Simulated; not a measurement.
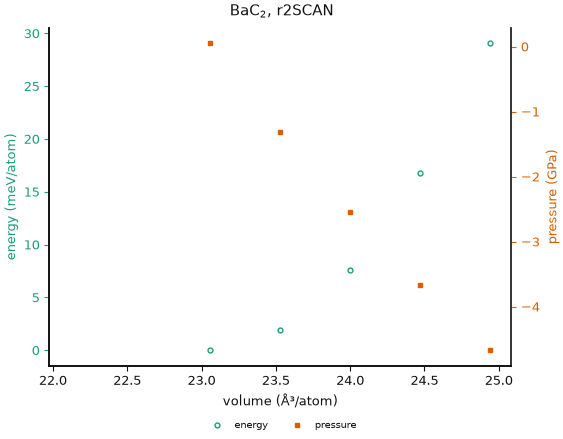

The plot gives the computed energy and pressure against volume for BaC₂, space group I4/mmm (No. 139).

Structure:
```cif
data_structure
_symmetry_space_group_name_H-M 'P 1'
_symmetry_Int_Tables_number 1
_cell_length_a 4.7875
_cell_length_b 4.7875
_cell_length_c 4.7875
_cell_angle_alpha 125.192
_cell_angle_beta 125.192
_cell_angle_gamma 81.220
_cell_volume 70.59
loop_
_atom_site_label
_atom_site_type_symbol
_atom_site_fract_x
_atom_site_fract_y
_atom_site_fract_z
_atom_site_occupancy
Ba1 Ba 0.00000 0.00000 0.00000 1
C1 C 0.41299 0.41299 0.00000 1
C2 C 0.58701 0.58701 0.00000 1
```

Computed with an electronic-structure code: plane-wave DFT, no spin polarisation; energies at scaled volumes of the given cell, shape and fractions fixed, counted from the fit's minimum, third-order Birch-Murnaghan fit. Level: r2SCAN.

k mesh 9×9×9; occupations Fermi–Dirac; smearing width 0.05 eV; potentials built-in PAW; wave cutoff 500 eV; density cutoff 2000 eV.

The points at volume 22.12 Å³/atom and 22.59 Å³/atom are left out of the plot. What values does the calculation give there?

```json
{"volume (Å³/atom)": "22.12", "energy (meV/atom)": "9.31", "pressure (GPa)": "3.23"}
{"volume (Å³/atom)": "22.59", "energy (meV/atom)": "2.32", "pressure (GPa)": "1.56"}
```

Note: the atomic fractions, and in a volume scan the shape, are frozen while scaling, which makes layered, chain and framework solids too stiff.

Cost: the r2SCAN equation of state behind this (3 atoms in its input) took 48 s of wall time on 2 threads of AMD EPYC 7R43 (Zen 3). The host was shared with other jobs. The program was a development build.
